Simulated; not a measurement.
Cell and atoms:

```yaml
crystal:
  lattice:
    - [3.15432, 0.00000, 0.00000]
    - [-1.57716, 2.73172, 0.00000]
    - [0.00000, 0.00000, 18.81071]
  atoms:
    - { symbol: W, position: [0.66667, 0.33333, 0.50000] }
    - { symbol: W, position: [0.33333, 0.66667, 0.82298] }
    - { symbol: W, position: [0.33333, 0.66667, 0.17702] }
    - { symbol: S, position: [0.66667, 0.33333, 0.90671] }
    - { symbol: S, position: [0.66667, 0.33333, 0.26076] }
    - { symbol: S, position: [0.33333, 0.66667, 0.58371] }
    - { symbol: S, position: [0.66667, 0.33333, 0.73924] }
    - { symbol: S, position: [0.66667, 0.33333, 0.09329] }
    - { symbol: S, position: [0.33333, 0.66667, 0.41629] }
```

Question: What crystal do these data define?

Answer: The material is WS2. The atoms follow space group P-6m2 (No. 187); the Bravais lattice is primitive hexagonal. There are 9 atoms in the cell: 3 W, 6 S. The polyhedra are WS6 trigonal prisms; they share edges. About every W there are six S in a trigonal prismatic arrangement at 2.41 Å. Each S atom is coordinated by three W in a trigonal pyramidal arrangement at 2.41 Å. Some metal-metal contacts may not be counted. The contacts within bonding distance build WS2 layers parallel to (001).

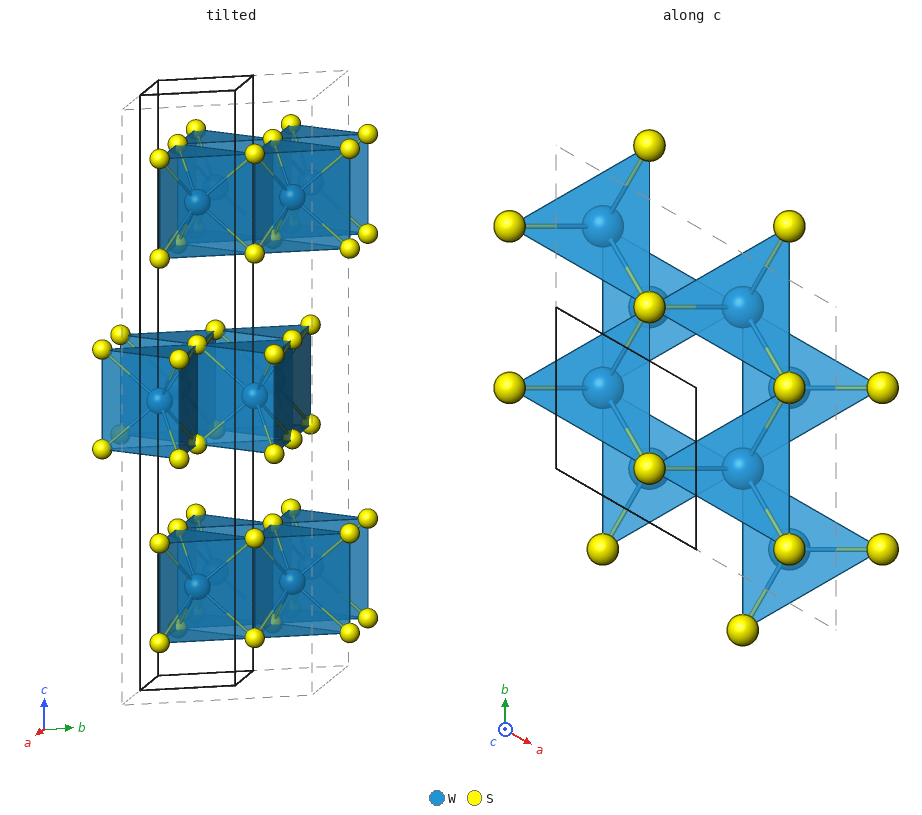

An orthographic polyhedral view of the structure, slightly off an axis and along the c axis. Shown are 2×2×1 repeats of the conventional unit cell, one of them outlined in solid lines. Some neighbours outside the box are added.

Its origin is a structure based on an entry of the Materials Project. Relaxation method: unnamed code, DFT PBE+D3(BJ), scalar-relativistic, plane waves, PAW.

Timing: a run of the PBE+D3(BJ) cell relaxation behind this (9 atoms in its input) took 3.5 min of wall time on 4 threads of Arm Neoverse V1, with a peak memory of 0.71 GiB. Command: `dft run input.yaml --threads 4 --pin off --max-ram 10240MiB --backend cpu --events-out ev --progress --plain --runs-dir out`. The host was shared, so the time is rough. The program was a development build.
